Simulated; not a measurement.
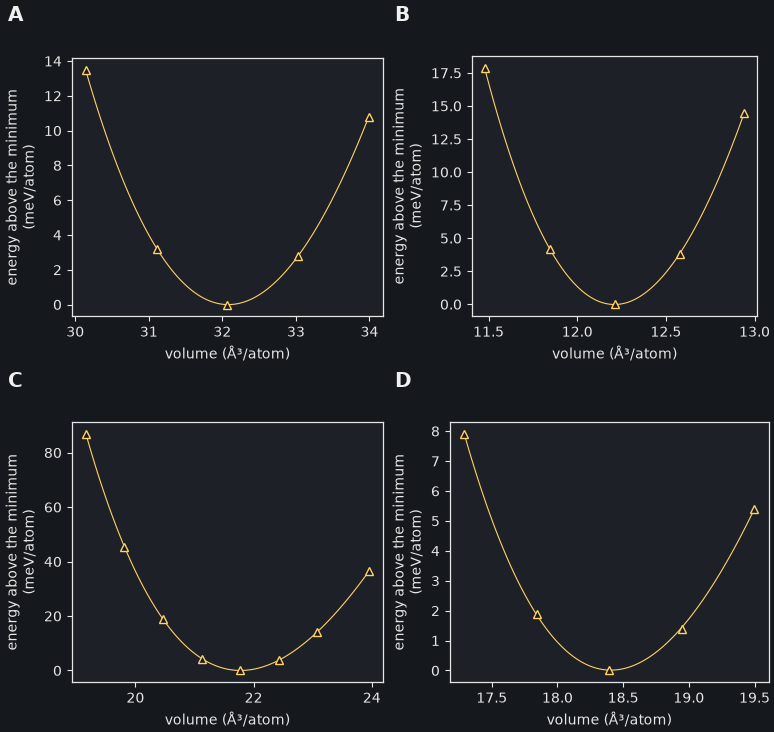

Each panel shows the energy above the minimum against volume for one of these solids: Ca₂Bi, I4/mmm (No. 139); Ca₂CuO₃, Immm (No. 71); HgF, I4/mmm (No. 139); In₂Ag, I4/mcm (No. 140).

How it was computed, with an electronic-structure code: third-order Birch-Murnaghan fit to density functional energies at scaled volumes of the given relaxed cell, shape and atoms relaxed at each volume (as far as symmetry leaves them free); energies count from the fitted minimum; plane waves with PAW datasets, Γ-centred k mesh. Level: PBEsol, no spin polarisation.

**Which panel belongs to which solid?**

A is Ca₂Bi (energy above the minimum from 0.0 meV/atom to 13.5 meV/atom, V0 32.08 Å³/atom, B0 33.4 GPa); B is Ca₂CuO₃ (energy above the minimum from 0.0 meV/atom to 17.9 meV/atom, V0 12.21 Å³/atom, B0 117 GPa); C is In₂Ag (energy above the minimum from 0.0 meV/atom to 86.9 meV/atom, V0 21.78 Å³/atom, B0 66.6 GPa); D is HgF (energy above the minimum from 0.0 meV/atom to 7.9 meV/atom, V0 18.41 Å³/atom, B0 31.4 GPa).

For Ca₂CuO₃, limits of the calculation: no spin polarisation, a magnetic state may lie lower.

Time and hardware: 23 of the runs behind this (inputs of 4 to 6 atoms) needed 16 s to 3.5 min of wall time each (median 78 s), on 1 to 2 threads of various AMD EPYC, Arm Neoverse and Intel Xeon processors. The hosts were shared, so the times are rough. The program was a development build.
